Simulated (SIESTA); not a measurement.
# Energy of Bi along an even scaling of the cell

System: Bi (P2₁/m, 4 atoms in the cell).
Method: Kohn-Sham DFT of a periodic cell, LDA, PseudoDojo 0.4 standard, converted to PSML, no spin polarisation (SIESTA 5.4.2).

The 7 runs differ only in the geometry, by an even scaling of the cell at fixed fractional positions. The structure derives from a Materials Project entry.

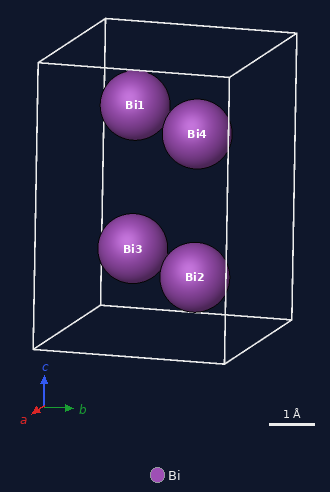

Figure 1. The structure of run 4 (spheres-only view of the cell of the calculation, seen slightly off an axis; atoms are numbered from 1 in the order of the input). An atom can appear more than once, as a periodic image.

## Input of run 4
```
SystemName                      Bi
SystemLabel                     Bi
NumberOfSpecies                 1
NumberOfAtoms                   4
%block ChemicalSpeciesLabel
  1  83 Bi
%endblock ChemicalSpeciesLabel

LatticeConstant                 1.0 Ang
%block LatticeVectors
     4.6584121839     0.0000000000     0.0000000000
     0.0000000000     4.5263885800     0.0000000000
    -0.3459734563     0.0000000000     6.5119480672
%endblock LatticeVectors
AtomicCoordinatesFormat         Fractional
%block AtomicCoordinatesAndAtomicSpecies
     0.2513749200     0.2500000000     0.7487333800  1  Bi
     0.7486250800     0.7500000000     0.2512666200  1  Bi
     0.2498876900     0.2500000000     0.2488803300  1  Bi
     0.7501123100     0.7500000000     0.7511196700  1  Bi
%endblock AtomicCoordinatesAndAtomicSpecies

%block kgrid.MonkhorstPack
    6   0   0  0.0
    0   6   0  0.0
    0   0   4  0.0
%endblock kgrid.MonkhorstPack
XC.Functional                   LDA
XC.Authors                      PW92
PAO.BasisSize                   DZP
PAO.EnergyShift                 0.003 Ry
Mesh.Cutoff                     500 Ry
OccupationFunction              FD
ElectronicTemperature           0.05 eV
MaxSCFIterations                120
SCF.MustConverge                false
SCF.Mixer.Method                Pulay
SCF.Mixer.Weight                0.25
SCF.Mixer.History               8
SCF.DM.Tolerance                5.0e-05
SCF.H.Tolerance                 1.0e-03 eV
WriteForces                     true
Charge.Mulliken                 end
BandLinesScale                  ReciprocalLatticeVectors
%block BandLines
    1    0.000000   0.000000   0.000000  \Gamma
    7    0.000000   0.000000   0.500000  Y
   10   -0.482408   0.000000   0.535828  H
    2   -0.500000   0.000000   0.500000  C
   11   -0.500000   0.500000   0.500000  E
    2   -0.517592   0.500000   0.464172  M1
    7   -0.500000   0.500000   0.000000  A
   11   -0.500000   0.000000   0.000000  X
    7   -0.517592   0.000000   0.464172  H1
    1   -0.482408   0.500000   0.535828  M
   10    0.000000   0.500000   0.500000  D
    7    0.000000   0.500000   0.000000  Z
    1    0.000000   0.000000   0.500000  Y
   11    0.000000   0.500000   0.500000  D
%endblock BandLines
%block PAO.Basis
  Bi 4
  n=6 0 2
    5.772 0.000
  n=6 1 2
    8.049 0.000
  n=5 2 2
    3.889 0.000
  n=6 2 1
    8.049
%endblock PAO.Basis
```

Command:
```bash
siesta < Bi.fdf > Bi.out 2>&1
```

Lattice vectors (Å) and fractional positions of run 4:
```
   4.658412    0.000000    0.000000
   0.000000    4.526389    0.000000
  -0.345973    0.000000    6.511948
Bi  0.251375  0.250000  0.748733
Bi  0.748625  0.750000  0.251267
Bi  0.249888  0.250000  0.248880
Bi  0.750112  0.750000  0.751120
```

Run 6 has the same physical settings and fractional positions; its lattice vectors (Å) are:
```
   4.719714    0.000000    0.000000
   0.000000    4.585953    0.000000
  -0.350526    0.000000    6.597641
```

## Results, with one run withheld

| run | volume per atom (Å³) | free energy per atom, from the lowest run given (meV) | pressure (GPa) |
| --- | --- | --- | --- |
| 1 | 32.268 | 1.49 | 0.95 |
| 2 | 32.954 | 0.00 | −0.23 |
| 3 | 33.641 | 3.34 | −1.29 |
| 4 | 34.327 | 10.88 | −2.20 |
| 5 | 35.014 | 22.15 | −3.03 |
| 6 | 35.700 | ? | ? |
| 7 | 36.387 | 54.39 | −4.44 |

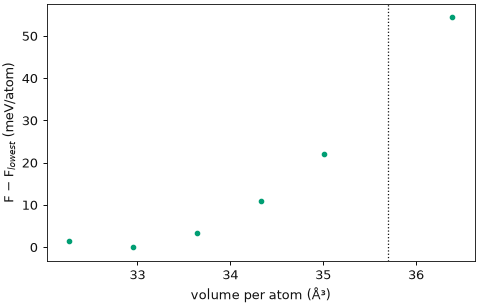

Figure 2. Free energy per atom of the runs given; the dotted line marks run 6.

What should run 6 give?

A cubic polynomial in V^(−2/3) (the Birch–Murnaghan form), fitted to the 6 runs given, misses them by at most 0.02 meV per atom. With x = V^(−2/3) − 0.09518 Å⁻², it reads F = 7.4022 − 6229.9 x + 1.2841e+06 x² + 4.8031e+06 x³ (meV per atom). At run 6 it gives 36.79 meV per atom, and the run itself gives 36.78. The slope of the fit gives a pressure −dF/dV of −3.77 GPa there, and the run prints −3.77 GPa. The fit has its minimum at 32.810 Å³ per atom, where V d²F/dV² gives 54.5 GPa. Cell shape and fractional positions are held, so this is the stiffness under even scaling; the relaxed bulk modulus wasn't computed.

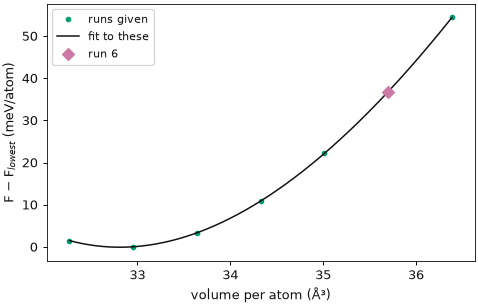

Figure 3. The fit and the withheld run.

## Some lines of the output (run 6)
```
[...]
outcell: Cell volume (Ang**3)        :    142.8019
stepf: Fermi-Dirac step function
siesta: Etot    =     -8914.904297
siesta: FreeEng =     -8914.928560
        iscf     Eharris(eV)        E_KS(eV)     FreeEng(eV)     dDmax    Ef(eV) dHmax(eV)
siesta: E_KS(eV) =            -8915.0336
siesta: E_KS - E_eggbox =     -8915.0336
siesta: Etot    =     -8915.033619
siesta: FreeEng =     -8915.058278
siesta:         Fermi =      -4.389076
siesta: Cell volume =        142.801910 Ang**3
    Orbital volume contribution        =           4.757235 eV
```

Notes: Points of doubt noted for this run: mulliken charges mean little with such far-reaching orbitals. Spin–orbit coupling is left out, which matters for Bi. With a small basis of atomic orbitals these values can differ much from converged plane-wave results.

Wall times with 4 atoms in the input: LDA single point (6 runs), 48 to 57 s each; LDA band structure, 52 s. They ran on one thread of Intel Xeon Platinum 8488C (Sapphire Rapids). The times give a sense of scale, and aren't a controlled comparison. The hosts were shared, so the times are rough.
